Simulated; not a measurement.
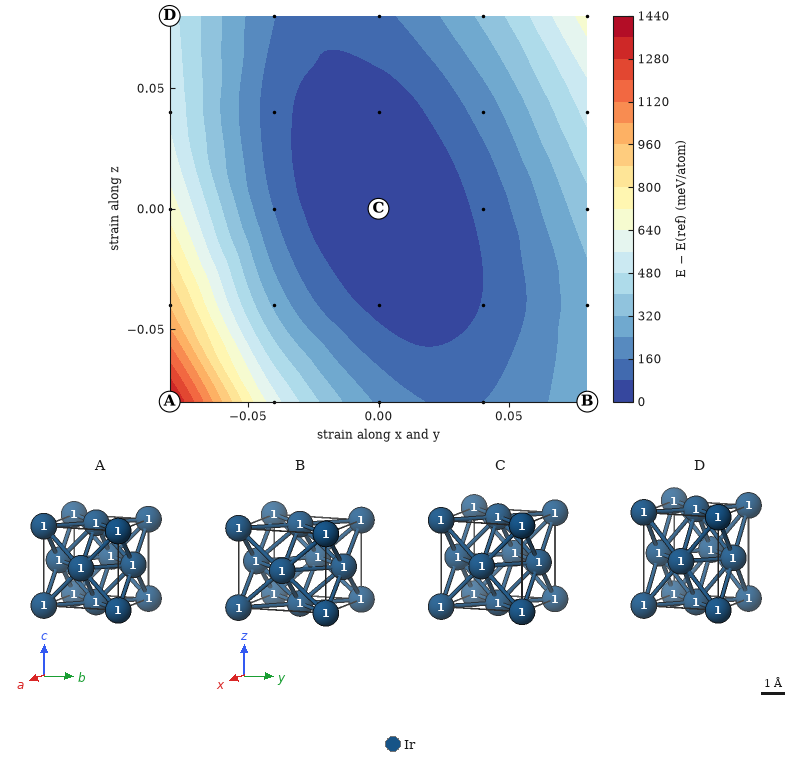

Energy scan for solid Ir (Fm-3m), in which the cell is strained equally along x and y and separately along z, with the atoms kept at their fractional coordinates. x, y and z are the Cartesian axes of the input. The map is interpolated between the computed points (dots). The lettered frames are marked on it. The picture is a ball-and-stick view of the conventional cell (4 times the calculation's cell), seen slightly off an axis. Lengths and directions refer to the drawn axes.

Method: DFT r2SCAN, scalar-relativistic, plane waves, PAW. (plane-wave cutoff 500 eV; k-point mesh 22 × 22 × 22; occupations gaussian; smearing width 0.15 eV; no spin polarisation). Energies (free energies at the smearing named) are counted from the cell as listed in its source, which wasn't relaxed.

What does the map show?

Answer. In pairs of (strain along x and y; strain along z): the lowest computed point lies at (0.000, 0.000) (0 meV/atom), the highest at (−0.080, −0.080) (1395 meV/atom). The valley is tilted: raising the in-plane strain is made harder by raising the strain along z. Over the ranges scanned the energy rises more along the first axis, the in-plane strain. The pressure runs from −47.5 GPa at (0.080, 0.080) to 179.5 GPa at (−0.080, −0.080). The frames lie at A (−0.080, −0.080): 1395 meV/atom, B (0.080, −0.080): 296 meV/atom, C (0.000, 0.000): 0 meV/atom, D (−0.080, 0.080): 509 meV/atom.

Time and hardware: 25 of the runs behind this (r2SCAN single point) needed 2.7 to 13 s of wall time each (median 8.1 s), on one thread of AMD EPYC 7R43 (Zen 3) or Intel Xeon 6975P-C (Granite Rapids). Launch command: `dft run input.yaml --threads 1 --pin off --max-ram 2560MiB --backend cpu --events-out ev --progress --plain --runs-dir out`. The hosts were shared, so the times are rough. The program was a development build.
